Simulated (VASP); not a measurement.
System: zincblende ZnSe, space group F-43m, 2 atoms in the primitive cell.

Space group F-43m (No. 216). a = 5.641 Å, b = 5.641 Å, c = 5.641 Å, α = 90.00°, β = 90.00°, γ = 90.00°
```json
{"atom": "Zn", "site": "4a", "symmetry": "-43m", "x": "0.0000", "y": "0.0000", "z": "0.0000"}
{"atom": "Se", "site": "4d", "symmetry": "-43m", "x": "0.2500", "y": "0.2500", "z": "0.7500"}
```

Method: LDA, VASP PAW LDA potentials, release 64 (Zn, Se), no spin polarisation, no spin-orbit coupling, 8×8×8 k mesh, 520 eV cutoff, Gaussian smearing of 0.03 eV (VASP).

Predict the main features of the density of states.

There is a gap; over the k points computed it is 1.13 eV (direct to within 0.02 eV). Within the window shown, the tallest peak of the filled states lies 6.4 eV under the valence-band top, at about 14 states per eV and cell.

Spin-orbit coupling is left out, which matters for Se. LDA, GGA and most meta-GGA functionals understate gaps. The cell was derived from a database entry in an earlier step, so it needn't be the measured one.

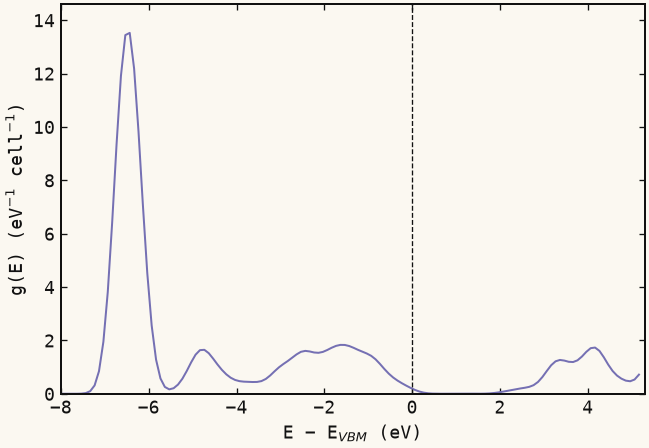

Density of states. Energies are counted from the top of the valence band. The DOS curve is built from the levels of the k mesh with Gaussians 0.55 eV wide, which also blur the band edges; ripples of that width can come from the mesh.

Timing: the LDA band structure behind this (2 atoms in its input) took 38 s of wall time on one MPI rank of Intel Xeon 6975P-C (Granite Rapids). Command: `mpirun -np 1 vasp_std > vasp.out`. The host was shared with other jobs.
